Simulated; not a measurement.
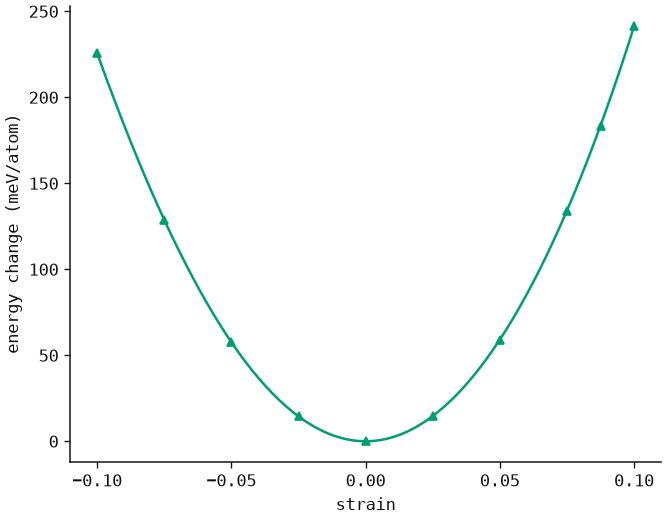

The plot gives the computed energy change against strain for Si, space group P6_3/mmc (No. 194).

Structure:
```
CELL_PARAMETERS angstrom
3.83191 0.00000 0.00000
-1.91595 3.31853 0.00000
0.00000 0.00000 6.34182
ATOMIC_POSITIONS crystal
Si 0.33333 0.66667 0.06309
Si 0.66667 0.33333 0.56309
Si 0.33333 0.66667 0.43691
Si 0.66667 0.33333 0.93691
```

Method: homogeneous strain of a crystal along one Voigt pattern with engineering shear, fractional coordinates fixed, by plane-wave density functional theory with PAW datasets, free energies less that of the undisturbed cell, pressure positive in compression; scalar-relativistic. Level: r2SCAN, no spin polarisation.

```csv
setting,value
wave cutoff,500 eV
k mesh,12×12×4
occupations,Gaussian
smearing width,0.05 eV
k shift,"(0, 0, 0) (mesh steps)"
start,relaxed
strain pattern,"(1, -1, 0, 0, 0, 0) (xx yy zz yz xz xy with engineering shear)"
```

From this curve and the settings, what does the calculation give for the tensile stress summed over the strain pattern, pressure and gap on the k mesh at the same points?

The tensile stress summed over the strain pattern rises from −33.4 GPa at strain −0.1000 to 38.3 GPa at 0.1000, and changes sign near 0.000. The pressure goes from 2.900 GPa at strain −0.1000 to 3.529 GPa at 0.1000, not monotonically, with a low of 0.005 GPa at 0.0000. The gap on the k mesh is closed at 7 of the 10 points and is largest, 0.608 eV, at 0.0000.

```json
{"strain": "-0.1000", "tensile stress summed over the strain pattern (GPa)": "-33.4", "pressure (GPa)": "2.900", "gap on the k mesh (eV)": "0.000"}
{"strain": "-0.0750", "tensile stress summed over the strain pattern (GPa)": "-26.6", "pressure (GPa)": "1.715", "gap on the k mesh (eV)": "0.000"}
{"strain": "-0.0500", "tensile stress summed over the strain pattern (GPa)": "-18.1", "pressure (GPa)": "0.790", "gap on the k mesh (eV)": "0.000"}
{"strain": "-0.0250", "tensile stress summed over the strain pattern (GPa)": "-9.1", "pressure (GPa)": "0.208", "gap on the k mesh (eV)": "0.320"}
{"strain": "0.0000", "tensile stress summed over the strain pattern (GPa)": "0.0", "pressure (GPa)": "0.005", "gap on the k mesh (eV)": "0.608"}
{"strain": "0.0250", "tensile stress summed over the strain pattern (GPa)": "9.3", "pressure (GPa)": "0.218", "gap on the k mesh (eV)": "0.182"}
{"strain": "0.0500", "tensile stress summed over the strain pattern (GPa)": "18.8", "pressure (GPa)": "0.858", "gap on the k mesh (eV)": "0.000"}
{"strain": "0.0750", "tensile stress summed over the strain pattern (GPa)": "28.4", "pressure (GPa)": "1.929", "gap on the k mesh (eV)": "0.000"}
{"strain": "0.0875", "tensile stress summed over the strain pattern (GPa)": "33.4", "pressure (GPa)": "2.670", "gap on the k mesh (eV)": "0.000"}
{"strain": "0.1000", "tensile stress summed over the strain pattern (GPa)": "38.3", "pressure (GPa)": "3.529", "gap on the k mesh (eV)": "0.000"}
```

Note: gap closes along the scan on a mesh chosen for the insulator.

Time and hardware: 10 of the runs behind this (r2SCAN single point; inputs of 4 atoms) took 15 to 34 s of wall time each (median 30 s), on one thread of Arm Neoverse N1. Launch command: `dft run input.yaml --threads 1 --pin off --max-ram 2560MiB --backend cpu --events-out ev --progress --plain --runs-dir out`. The hosts were shared with other jobs. The program was a development build.
